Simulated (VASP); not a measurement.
Single-point calculation of N

The run: single-point calculation of N (P4₂/mnm, 4 atoms in the cell). Method and program: Kohn-Sham DFT of a periodic cell, PBEsol, VASP PAW PBE potentials, recommended, no spin polarisation (VASP 6.6.1).

The structure derives from a Materials Project entry. It belongs to a series of runs on one base structure; here: grid = ENCUT=220 k=3x3x2 ISMEAR=0 SIGMA=0.05 PREC=Accurate EDIFF=1e-06 LREAL=False ADDGRID=False LASPH=True.

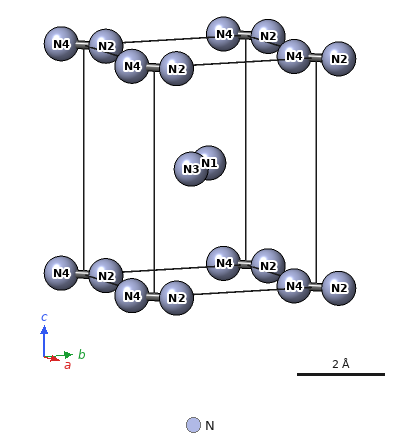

*The structure as given in the input (ball-and-stick view of the cell of the calculation, seen slightly off an axis; atoms are numbered from 1 in the order of the input).*

### Key numbers

| quantity | value |
| --- | --- |
| outcome | converged |
| space group (tolerance 0.01 Å) | P4₂/mnm (136) |
| electrons treated | 20 |
| free energy | −34.4408 eV |
| Fermi energy | −6.039 eV |
| gap on the k-point mesh | 7.12 eV |
| pressure | −50.49 GPa |
| largest force (length of the vector) | 0.601 eV/Å |
| hardware | 1 thread of Intel Xeon @ 2.50GHz (Skylake/Cascade Lake), 64 GiB of memory available, shared host |
| wall time | 3 s |
| peak memory | 0.12 GiB |

### Notes

Settings noted for this run: grid = ENCUT=220 k=3x3x2 ISMEAR=0 SIGMA=0.05 PREC=Accurate EDIFF=1e-06 LREAL=False ADDGRID=False LASPH=True. The settings depart from the standard set-up of this series, which can bear on the numbers.

### INCAR
```
PREC = Accurate
ENCUT = 220
EDIFF = 1E-6
ISMEAR = 0
SIGMA = 0.05
LREAL = F
LASPH = T
NELM = 100
ALGO = Normal
ISIF = 2
LWAVE = F
LCHARG = F
GGA = PS
ADDGRID = F
```

### KPOINTS
```
regular mesh
0
Gamma
  3 3 2
```

### POSCAR
```
N
1.0
    4.0840619700      0.0000000000      0.0000000000
    0.0000000000      4.0840619700      0.0000000000
    0.0000000000      0.0000000000      5.3459132500
N
4
Direct
    0.4042752000      0.5957248000      0.5000000000
    0.0957248000      0.0957248000      0.0000000000
    0.5957248000      0.4042752000      0.5000000000
    0.9042752000      0.9042752000      0.0000000000
```

Launch command:
```bash
cat potpaw_PBE.64/N/POTCAR > POTCAR
mpirun -np 1 vasp_std > vasp.out
```

### OSZICAR
```
N       E                     dE             d eps       ncg     rms          rms(c)
DAV:   1     0.477901227780E+02    0.47790E+02   -0.59198E+03   176   0.601E+02
DAV:   2    -0.318586253686E+02   -0.79649E+02   -0.79069E+02   216   0.187E+02
DAV:   3    -0.352182036762E+02   -0.33596E+01   -0.33403E+01   234   0.419E+01
DAV:   4    -0.352421967422E+02   -0.23993E-01   -0.23974E-01   192   0.352E+00
DAV:   5    -0.352424960267E+02   -0.29928E-03   -0.29927E-03   216   0.380E-01    0.170E+01
DAV:   6    -0.345377587189E+02    0.70474E+00   -0.36822E-01   198   0.519E+00    0.103E+01
DAV:   7    -0.344458829803E+02    0.91876E-01   -0.60478E-01   168   0.671E+00    0.609E-01
DAV:   8    -0.344409314492E+02    0.49515E-02   -0.81273E-02   168   0.209E+00    0.245E-01
DAV:   9    -0.344406936814E+02    0.23777E-03   -0.24074E-03   168   0.369E-01    0.107E-01
DAV:  10    -0.344408503201E+02   -0.15664E-03   -0.11278E-04   222   0.922E-02    0.696E-02
DAV:  11    -0.344408461722E+02    0.41479E-05   -0.18315E-04   186   0.943E-02    0.828E-03
DAV:  12    -0.344408460184E+02    0.15385E-06   -0.32472E-06   180   0.160E-02
   1 F= -.34440846E+02 E0= -.34440846E+02  d E =-.332800E-13
```

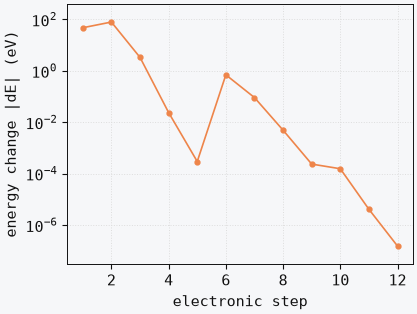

*Convergence of the self-consistent field: energy change |dE| against the electronic step.*

It takes 12 electronic steps. The density is held fixed in the first few steps, and dE rises again when its update begins.

### Parts of OUTCAR
```
PREC = Accurate
   ENCUT = 220
   EDIFF = 1E-6
   ISMEAR = 0
   LREAL = F
   LASPH = T
   NELM = 100
   ISIF = 2
   GGA = PS

 Found      6 irreducible k-points:

 Following reciprocal coordinates:
            Coordinates               Weight
  0.000000  0.000000  0.000000      1.000000
  0.333333  0.000000  0.000000      4.000000
  0.333333  0.333333  0.000000      4.000000
  0.000000  0.000000  0.500000      1.000000
  0.333333  0.000000  0.500000      4.000000
  0.333333  0.333333  0.500000      4.000000
   k-points           NKPTS =      6   k-points in BZ     NKDIM =      6   number of bands    NBANDS=     14
   number of dos      NEDOS =    301   number of ions     NIONS =      4
   total plane-waves  NPLWV =  11200
   dimension x,y,z NGX =    20 NGY =   20 NGZ =   28
   dimension x,y,z NGXF=    40 NGYF=   40 NGZF=   56
   ions per type =               4
   NGX,Y,Z   is equivalent  to a cutoff of   8.14,  8.14,  8.71 a.u.
   NGXF,Y,Z  is equivalent  to a cutoff of  16.28, 16.28, 17.41 a.u.
 SYSTEM =  unknown system
   PREC   = accura    normal or accurate (medium, high low for compatibility)
   ISTART =      0    job   : 0-new  1-cont  2-samecut
   ICHARG =      2    charge: 1-file 2-atom 10-const
   ISPIN  =      1    spin polarized calculation?
   LNONCOLLINEAR =      F non collinear calculations
   LSORBIT =      F    spin-orbit coupling
   LASPH  =      T    aspherical Exc in radial PAW
   ENCUT  =  220.0 eV  16.17 Ry    4.02 a.u.   4.94  4.94  6.47*2*pi/ulx,y,z
   NELM   =    100;   NELMIN=  2; NELMDL= -5     # of ELM steps
   EDIFF  = 0.1E-05   stopping-criterion for ELM
   LREAL  =      F    real-space projection
   EDIFFG = 0.1E-04   stopping-criterion for IOM
   NSW    =      0    number of steps for IOM
   IBRION =     -1    ionic relax: 0-MD 1-quasi-New 2-CG
   NFREE  =      0    steps in history (QN), initial steepest desc. (CG)
   ISIF   =      2    stress and relaxation
   ISYM   =      2    0-nonsym 1-usesym 2-fastsym
   POTIM  = 0.5000    time-step for ionic-motion
   TEBEG  =    0.0;   TEEND  =   0.0 temperature during run
   PSTRESS=    0.0 pullay stress
   NELECT =      20.0000    total number of electrons
   NUPDOWN=      -1.0000    fix difference up-down
   EMIN   =  10.00;   EMAX   =-10.00  energy-range for DOS
   EFERMI =   0.00;   METHOD = LEGACY
   ISMEAR =     0;   SIGMA  =   0.05  broadening in eV -4-tet -1-fermi 0-gaus
   EFERMI_NEDOS =   21; number of points for ismear=-14 and -15
   IALGO  =     38    algorithm
   IMIX   =      4    mixing-type and parameters
     AMIX     =   0.40;   BMIX     =  1.00
     AMIX_MAG =   1.60;   BMIX_MAG =  1.00
  volume/ion in A,a.u.               =      22.29       150.43
  Fermi-wavevector in a.u.,A,eV,Ry     =   0.994678  1.879669 13.461399  0.989385
  Thomas-Fermi vector in A             =   2.126646
   LORBIT       =      0    0 simple, 1 ext, 2 COOP (PROOUT), +10 PAW based schemes
   GGA     = PS    functional components
   LHFCALC =     F    Hartree Fock is set to
   AEXX    =    0.0000 exact exchange contribution
   IVDW    =     0    specifies the selected vdW correction
   LEPSILON=     F    determine dielectric tensor
   LRPA    =     F    only Hartree local field effects (RPA)
 non-spin polarized calculation
 Gauss-broadening in eV      SIGMA  =   0.05
  energy-cutoff  :      220.00
  volume of cell :       89.17
 maximum number of plane-waves:       667
 NGX is ok and might be reduce to    20
   NGX =  9   NGY =  9   NGZ = 13

 number of electron      19.9999996 magnetization

 Free energy of the ion-electron system (eV)
  ---------------------------------------------------
  ext. energy  EPLUGINS =         0.00000000
  ---------------------------------------------------
  free energy    TOTEN  =       -34.44084602 eV

  energy without entropy =      -34.44084602  energy(sigma->0) =      -34.44084602

 E-fermi :  -6.0385     XC(G=0):  -6.5571     alpha+bet : -3.8976

 val. band max:       -6.2965685665   @ k =   0.3333   0.3333   0.5000
 cond. band min:       0.8264313414   @ k =   0.0000   0.0000   0.0000
 fundamental gap:      7.1229999079
 Fermi energy:        -6.0385355214

 k-point     1 :       0.0000    0.0000    0.0000
  band No.  band energies     occupation
      1     -25.2456      2.00000
      2     -25.1792      2.00000
      3     -10.1149      2.00000
      4     -10.1149      2.00000
      5      -8.2152      2.00000
      6      -7.5122      2.00000
      7      -7.4666      2.00000
      8      -7.4666      2.00000
      9      -7.2021      2.00000
     10      -6.3532      2.00000
     11       0.8264      0.00000
     12       1.8339      0.00000
     13       2.2855      0.00000
     14       2.2855      0.00000

 k-point     2 :       0.3333    0.0000    0.0000
  band No.  band energies     occupation
      1     -25.2458      2.00000
      2     -25.2167      2.00000
      3     -10.3201      2.00000
      4     -10.3120      2.00000
      5      -8.0004      2.00000
      6      -7.8193      2.00000
      7      -7.7393      2.00000
      8      -7.7024      2.00000
      9      -6.7117      2.00000
     10      -6.4189      2.00000
     11       1.4675      0.00000
     12       1.9545      0.00000
     13       1.9747      0.00000
     14       2.0258      0.00000

 k-point     3 :       0.3333    0.3333    0.0000
  band No.  band energies     occupation
      1     -25.2264      2.00000
      2     -25.2030      2.00000
      3     -10.4474      2.00000
      4     -10.4425      2.00000
      5      -7.9914      2.00000
      6      -7.9072      2.00000
      7      -7.9061      2.00000
      8      -7.7708      2.00000
      9      -6.3959      2.00000
     10      -6.2968      2.00000
     11       1.7213      0.00000
     12       1.7515      0.00000
     13       2.1658      0.00000
     14       2.5180      0.00000

 k-point     4 :       0.0000    0.0000    0.5000
  band No.  band energies     occupation
      1     -25.2218      2.00000
      2     -25.2218      2.00000
      3     -10.1168      2.00000
      4     -10.1168      2.00000
      5      -7.9523      2.00000
      6      -7.9523      2.00000
      7      -7.4500      2.00000
      8      -7.4500      2.00000
      9      -6.6377      2.00000
     10      -6.6377      2.00000
     11       1.1814      0.00000
     12       1.1814      0.00000
     13       2.1014      0.00000
     14       2.1014      0.00000

 k-point     5 :       0.3333    0.0000    0.5000
  band No.  band energies     occupation
      1     -25.2303      2.00000
      2     -25.2303      2.00000
      3     -10.3287      2.00000
      4     -10.3287      2.00000
      5      -7.9560      2.00000
      6      -7.9560      2.00000
      7      -7.6194      2.00000
      8      -7.6194      2.00000
      9      -6.5899      2.00000
     10      -6.5899      2.00000
     11       1.4609      0.00000
     12       1.4609      0.00000
     13       2.1505      0.00000
     14       2.1505      0.00000

 k-point     6 :       0.3333    0.3333    0.5000
  band No.  band energies     occupation
      1     -25.2143      2.00000
      2     -25.2031      2.00000
      3     -10.4643      2.00000
      4     -10.4106      2.00000
      5      -8.1445      2.00000
      6      -7.8930      2.00000
      7      -7.7169      2.00000
      8      -7.6675      2.00000
      9      -6.3794      2.00000
     10      -6.2966      2.00000
     11       1.6935      0.00000
     12       1.7457      0.00000
     13       2.3306      0.00000
     14       2.5455      0.00000

------------------------ aborting loop because EDIFF is reached ----------------------------------------

  FORCE on cell =-STRESS in cart. coord.  units (eV):
  Direction    XX          YY          ZZ          XY          YZ          ZX
  --------------------------------------------------------------------------------------
  -------------------------------------------------------------------------------------
  Total      -27.3002881    -27.3002881    -29.6935460     -0.0000000      0.0000000      0.0000000
  in kB     -490.5364211   -490.5364211   -533.5389053     -0.0000000      0.0000000      0.0000000
  external PRESSURE =    -504.8705825 kB  Pullay stress =       0.0000000 kB

 VOLUME and BASIS-vectors are now :
 -----------------------------------------------------------------------------
  energy-cutoff  :      220.00
  volume of cell :       89.17
      direct lattice vectors                 reciprocal lattice vectors
     4.084061970  0.000000000  0.000000000     0.244854267  0.000000000  0.000000000
     0.000000000  4.084061970  0.000000000     0.000000000  0.244854267  0.000000000
     0.000000000  0.000000000  5.345913250     0.000000000  0.000000000  0.187058778

 POSITION                                       TOTAL-FORCE (eV/Angst)
 -----------------------------------------------------------------------------------
      1.65108      2.43298      2.67296        -0.424934      0.424934     -0.000000
      0.39095      0.39095      0.00000         0.424934      0.424934     -0.000000
      2.43298      1.65108      2.67296         0.424934     -0.424934     -0.000000
      3.69312      3.69312      0.00000        -0.424934     -0.424934      0.000000
 -----------------------------------------------------------------------------------
    total drift:                                0.000000      0.000000     -0.000000

  FREE ENERGIE OF THE ION-ELECTRON SYSTEM (eV)
  ---------------------------------------------------
  free  energy   TOTEN  =       -34.4408460184 eV

  energy  without entropy=      -34.4408460184  energy(sigma->0) =      -34.44084602
```

### CONTCAR
```
N
   1.00000000000000
     4.0840619699999996    0.0000000000000000    0.0000000000000000
     0.0000000000000000    4.0840619699999996    0.0000000000000000
     0.0000000000000000    0.0000000000000000    5.3459132499999997
  N
     4
Direct
     0.4042752000000007    0.5957247999999993    0.5000000000000000
     0.0957247999999993    0.0957247999999993    0.0000000000000000
     0.5957247999999993    0.4042752000000007    0.5000000000000000
     0.9042752000000007    0.9042752000000007    0.0000000000000000

  0.00000000E+00  0.00000000E+00  0.00000000E+00
  0.00000000E+00  0.00000000E+00  0.00000000E+00
  0.00000000E+00  0.00000000E+00  0.00000000E+00
  0.00000000E+00  0.00000000E+00  0.00000000E+00
```
